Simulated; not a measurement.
# Run report: Si$_{4}$C$_{5}$, single-point calculation (part 3 of 3)

Continued. System: Si$_{4}$C$_{5}$ (slab, 9 atoms in the cell). Method: DFT PBE, scalar-relativistic, plane waves, PAW, PAW set soft_1, spin-polarised; cutoff 420 eV, 9×9×1 k-mesh, Gaussian smearing of 0.05 eV, collinear spins. The structure derives from an entry of the Crystallography Open Database.

Geometry of the input (Å; fractional positions):
```
3.0920  0.0000  0.0000
-1.5460  2.6778  0.0000
0.0000  0.0000  25.2337
C  0.3333  0.6667  0.1585
Si 0.6667  0.3333  0.1835
C  0.6667  0.3333  0.2591
Si 0.3333  0.6667  0.2840
C  0.3333  0.6667  0.3608
Si 0.6667  0.3333  0.3843
C  0.6667  0.3333  0.4624
Si 0.3333  0.6667  0.4848
C  0.4444  0.5556  0.6287
```

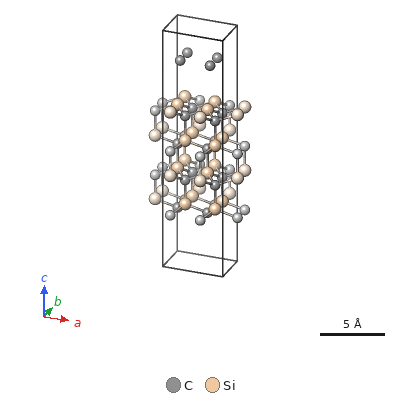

*The structure as given in the input (ball-and-stick view of the 2 × 2 repeat of the cell, with the vacuum cut short, seen slightly off an axis; neighbours outside the cell are drawn fainter). An atom can appear more than once, as a periodic image.*

```
WARN: The output density's exchange-correlation potential varies sharply where the density is thin. Do not read a vacuum level from v_tot or v_xc, or from such a field of the output density. On a cell that repeats whose density bears no net charge and no dipole along the vacuum's axis use v_es (v_loc + v_h of the components); under efield.dipole_correction with no amplitude use v_es + v_field, which holds any external_charges[].barrier, or the levels of the report's work_function block, which leave it out; under a non-zero efield.amplitude the vacuum is tilted and has no level; on a cell that repeats and bears such a dipole with no correction it is tilted too, and efield.dipole_correction with no amplitude gives each side of its ramp a level where efield: is served; in a cell that repeats whose density bears a net charge (total_charge, or a fill off its count) it is curved and has none; of a slab under crystal.periodic whose density bears no net charge use v_es, which has a level on each side, short of where the two are joined; of another it falls or rises all the way out and has none; of a slab beside external_charges read slab_vacuum_level instead, which it has where they leave it neutral. The grid or the basis barely resolves most such structure, and the values can differ between equally converged runs; as a rule a tighter scf.convergence.dr2_threshold does not remove it. Where the density itself ripples (under the LDA too) a higher basis.ecutwfc lessens it. The files hold the spikes' plane waves up to the density's cutoff. Files: v_tot_of_output_density and the like, and their columns of v_z.tsv (output.write_potential); v_xc_of_output_density and the like, and their columns of v_comp_z.tsv (output.write_potential_components). Measured: with its Gaussian average of σ = 0.25 Å subtracted twice, the exchange-correlation potential is over 0.1 eV at 90 of the grid points where the equally averaged density (valence and model cores) is under 1e-3 e/Å³, and 0.362 eV at the most among them, at an averaged density of 1.4e-7 e/Å³. The input density's (outcome.potential() and, of a run that writes arrays, v_tot and v_xc) is over 0.1 eV, so measured, at 65 points of its own thin density, 0.301 eV at the most. See output.write_potential in the manual, Limitations
this state was not tested for a lower state beside it, because the mixer in use, unlike msr1, does not test its closes by its own steps (another_mixer; see scf.mixing.algorithm and scf.lower_state_search)
SCF converged after 30 iterations
Magnetization: 1.2150 μB (18.6075 up, 17.3925 down)
Absolute magnetization: 2.4755 μB (∫|ρ↑−ρ↓|, with the PAW one-centre terms)
Spin contamination: 0.5446 ħ² per cell (⟨S²⟩ above its minimum at these occupations)
Per-site moments (μB) at R_I (Å): [(0.4036767132836778, 0.7808684024310824), (0.004395317053700945, 0.7808684024310824), (0.06525348260161468, 0.7808684024310825), (0.0031741156512806244, 0.7808684024310825), (0.0011426938061334776, 0.775937495153857), (-0.015212222538288947, 0.775937495153857), (-0.039667013396431, 0.7726076514969603), (-0.09967894567049855, 0.7726076514969603), (0.8149620689365175, 1.2754560723320991)]
Free energy (F): -3788.858592 eV
Harris-Foulkes:  -3788.858592 eV  (|F-HF|=3.20e-9)
Internal energy: -3788.854729 eV  (E = F + TS)
E sigma→0 (E₀):  -3788.856661 eV
Entropy (-TS):   -0.003863 eV (-0.429 meV/atom)
Fermi energy:    1.161423 eV
Dipole field:    D = -0.023416 V/Å  (p = -0.027037 e·Å, saw-weighted, corrected)
Work function:   Φ+ = 6.3504 eV   Φ− = 5.7595 eV
Levels:          The Fermi level and band energies are counted from a zero that moves with the ramp; work functions are not
--- Per-component energies (eV) ---
  E_band       = -189.004360
  E_kinetic    = 589.090680
  E_local      = -15855.480211  (includes V_loc(G=0)·N_el)
  E_nonlocal   = 208.557784
  E_hartree    = 7694.797086
  E_xc         = -458.621802
  E_vxc        = -477.661797  (∫ρ·V_xc dr)
  E_paw        = -2543.910072  (= ΣΔE_a)
  E_vpaw       = -42.317200  (= ΣTr[D̂ρ^β])
  E_aug_tail   = 0.000219  (compensation charges beyond the density's cutoff)
  E_efield     = 0.000317  (sawtooth field / dipole correction)
  E_vefield    = -0.794386  (∫n·V_field dr)
  E_ewald      = 6576.711272
  E_smearing   = -0.003863  (= −TS)
  E_closure    = 0.000000  (closes the sum)
  Σ components = -3788.858592   (vs F -3788.858592, Δ=0.00e0)
--- Forces (eV/Å), atoms counted from 1 ---
  atom   1  C     -0.00038095     0.00021994     2.52532292
  atom   2  Si     0.00017726    -0.00010234    -2.91768273
  atom   3  C      0.00073611    -0.00042500     0.85774595
  atom   4  Si     0.00096043    -0.00055450    -0.32516782
  atom   5  C      0.00131497    -0.00075920    -0.42630090
  atom   6  Si     0.00735591    -0.00424694     0.56253347
  atom   7  C      0.01112399    -0.00642244    -0.56962438
  atom   8  Si     0.02464394    -0.01422818     0.83218452
  atom   9  C     -0.04593017     0.02651780    -0.53898148
  max |Σ_I F_I| component: 2.96e-5 eV/Å
--- Band table (eV; the first three rows and the last of 50) ---
  k-point 0 ↑: bands = ["-15.2118", "-14.3134", "-13.1947", "-11.8855", "-8.3661", "-7.5283", "-5.2721", "-2.7336", "-1.3066", "-1.3057", "-0.8027", "-0.8018", "-0.4158", "-0.4153", "-0.2933", "0.0657", "0.7290", "0.7290", "2.7282", "3.2747", "3.2847", "4.8840", "5.7594", "6.3637", "6.6962", "6.6966", "6.7436", "6.9405"]
  k-point 1 ↑: bands = ["-15.0022", "-14.1082", "-12.9981", "-11.6918", "-8.2296", "-7.3530", "-5.1416", "-2.7510", "-2.3480", "-1.6348", "-1.6264", "-1.3683", "-1.0691", "-0.6137", "-0.3076", "0.0102", "0.2208", "0.5149", "2.6821", "2.8832", "3.1902", "5.2713", "5.9592", "6.3188", "6.6281", "6.9453", "7.1778", "7.1910"]
  k-point 2 ↑: bands = ["-14.3848", "-13.5061", "-12.4275", "-11.1320", "-7.8510", "-6.8992", "-5.0995", "-4.2075", "-3.8562", "-3.1078", "-2.3618", "-2.2670", "-1.6912", "-1.6411", "-1.0869", "0.0307", "0.0520", "0.4086", "1.7129", "2.6719", "2.9666", "4.3267", "4.9519", "5.8647", "6.4185", "7.0355", "7.4188", "7.8121"]
  k-point 24 ↓: bands = ["-12.3031", "-11.5361", "-10.8937", "-9.1739", "-8.1782", "-7.7605", "-6.9633", "-5.6584", "-5.6275", "-4.5732", "-3.1814", "-2.8530", "-2.4816", "-2.2532", "-1.8206", "-0.4237", "0.4110", "0.8321", "1.4012", "2.9573", "3.2938", "3.4582", "3.6932", "4.1961", "4.6134", "5.8805", "6.7385", "7.6522"]
--- Löwdin populations: 9 sites ---
  site symbol       q [e]    m [muB]
     0      C      4.6507     0.7991
     1     Si      3.0343    -0.0380
     2      C      4.9245     0.1079
     3     Si      2.9936     0.0014
     4      C      4.9326     0.0039
     5     Si      2.9951    -0.0561
     6      C      4.8975    -0.0298
     7     Si      3.1526    -0.5256
     8      C      4.0585     0.9448
  spilling = 0.010019 (of n_electrons = 36.000000)
```

File populations.tsv:
```
# site	symbol	l	j	q_up	q_dn
# orbitals = lowdin
# n_electrons = 36.000000
# spilling = 0.010019
0	C	0_2S	-	0.667339	0.586519
0	C	1_2P	-	2.057553	1.339292
1	Si	0_3S	-	0.478255	0.489097
1	Si	1_3P	-	1.019901	1.047049
2	C	0_2S	-	0.592837	0.577269
2	C	1_2P	-	1.923331	1.831015
3	Si	0_3S	-	0.482968	0.481928
3	Si	1_3P	-	1.014531	1.014158
4	C	0_2S	-	0.576364	0.580549
4	C	1_2P	-	1.891871	1.883769
5	Si	0_3S	-	0.477947	0.493770
5	Si	1_3P	-	0.991544	1.031811
6	C	0_2S	-	0.576594	0.584782
6	C	1_2P	-	1.857252	1.878903
7	Si	0_3S	-	0.486157	0.591351
7	Si	1_3P	-	0.827337	1.247763
8	C	0_2S	-	0.989333	0.976609
8	C	1_2P	-	1.512340	0.580225
```

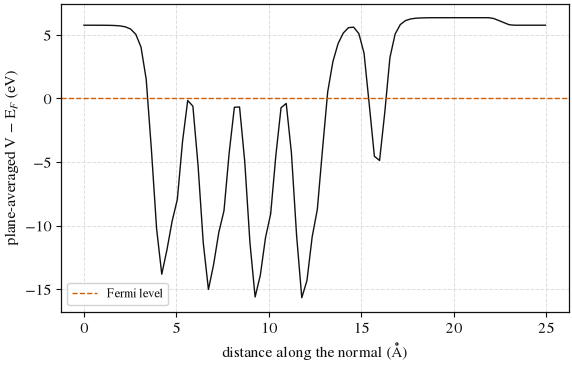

*Plane average of the electrostatic potential energy of an electron across the cell, from the Fermi level.*

The vacuum level lies 6.35 eV above the Fermi level on the upper side and 5.76 eV on the lower.

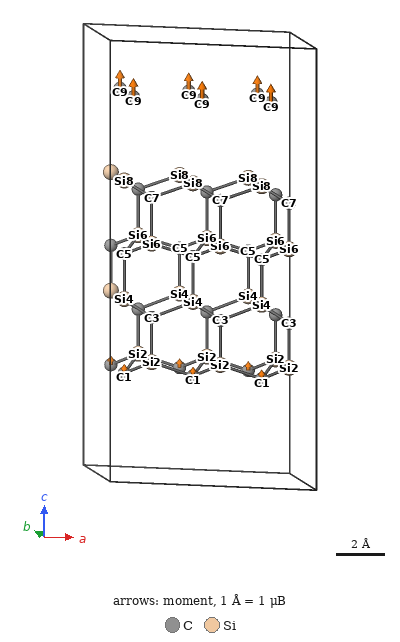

*Magnetic moments of the sites as orange arrows (ball-and-stick view of the 3 × 2 repeat of the cell, with the vacuum cut short, seen slightly off an axis; atoms are numbered from 1 in the order of the input); small moments hardly show. The run is collinear, so the axis drawn is arbitrary.*

Site moments: C9 (0.81 μB); C1 (0.40 μB); Si8 (−0.10 μB); C3 (0.07 μB). They are counted near the atoms and needn't add up to the moment of the cell.

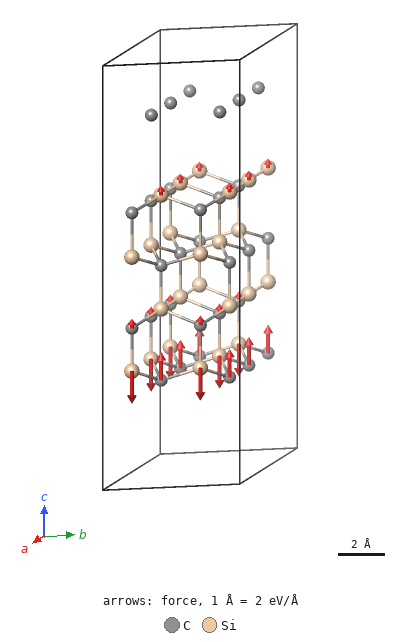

*Forces on the atoms as red arrows (ball-and-stick view of the 3 × 2 repeat of the cell, with the vacuum cut short, seen slightly off an axis).*

The largest act on Si2 (2.92 eV/Å); C1 (2.53 eV/Å). Atoms are counted from 1 in the order of the input and aren't labelled in the picture. The geometry is not a stationary point of this energy.

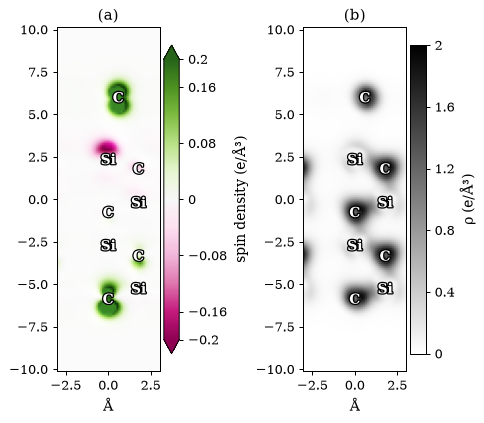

*(a) magnetisation density (up minus down); (b) valence charge density (pseudo) on the (110) plane of the calculation cell, a cut from vacuum to vacuum.*

The section cuts through C and Si sites. Si–C (1.87 Å): the density is about 0.9 e/Å³ at the midpoint. Si–C (1.94 Å): ρ is about 0.81 e/Å³ halfway. The density dies away to nearly zero in the vacuum. The cell of the calculation (9 atoms) carries 1.2 μB net. The plotted fields are those of the smooth pseudo-waves, so they aren't physical inside the PAW spheres.

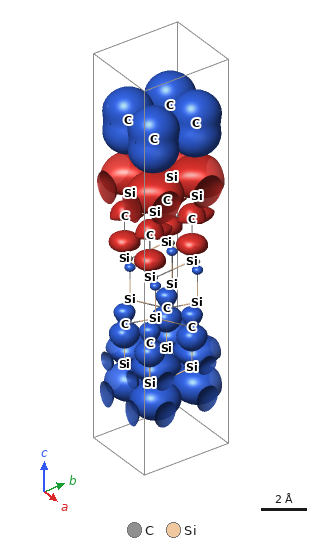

*Isosurfaces of the magnetisation density (up minus down) at +0.015 (blue) and −0.015 e/Å³ (red), seen at an oblique angle. Sticks mark near contacts.*

The cell of the calculation (9 atoms) carries 1.2 μB net.

Summary:

```tsv
quantity	value
outcome	converged
electrons treated	36
free energy	−3788.8586 eV
work function, top face	6.35 eV
work function, bottom face	5.76 eV
Fermi energy	1.161 eV
gap on the k-point mesh	none (metallic)
net moment of the cell	1.22 μB
integrated absolute moment	2.48 μB
work function (upper face)	6.35 eV
largest force (length of the vector)	2.918 eV/Å
wall time	54 s
peak memory	0.58 GiB
```

Notes:

Notes on the run: no lower state was ruled out; the exchange-correlation potential is rough where the density is thin.

Hardware used: one thread of Intel Xeon Platinum 8488C (Sapphire Rapids). The host was shared with other jobs. The program was a development build.
